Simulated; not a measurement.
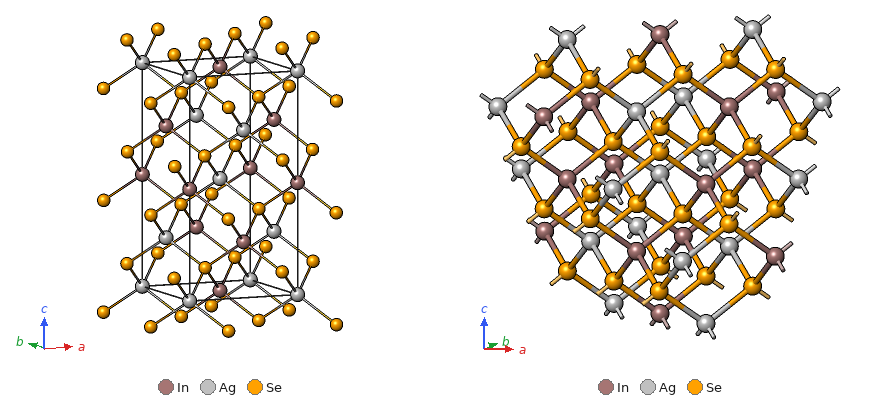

Left: the structure. Right: its underlying net. Nodes are coloured by element. Edges to nodes outside the piece are drawn as stubs.

System InAgSe₂ (space group I-42d, No. 122); source of the atomic positions: coordinates from a relaxation (final pressure about 1.7 GPa) with DFT, PAW plane waves, pbe.

Bonds are taken as Ag–Se below 3 Å and In–Se below 2.9 Å. The graph is simplified in the usual way: terminal and isolated atoms are pruned, two-connected atoms become edges.

The result is a uninodal 4-connected, three-periodic net: In, Ag and Se are 4-connected nodes. It is the dia net, known from diamond, zinc blende and cristobalite. It is a single net, without interpenetration.

```
         node  links  point symbol  coordination sequence
In, Ag and Se      4           6^6          4 12 24 42 64
```

Cost: the run behind this (8 atoms in its input) took 1.9 min (wall time) on 2 threads of Arm Neoverse V2. The host was shared, so the time is rough. The program was a development build.
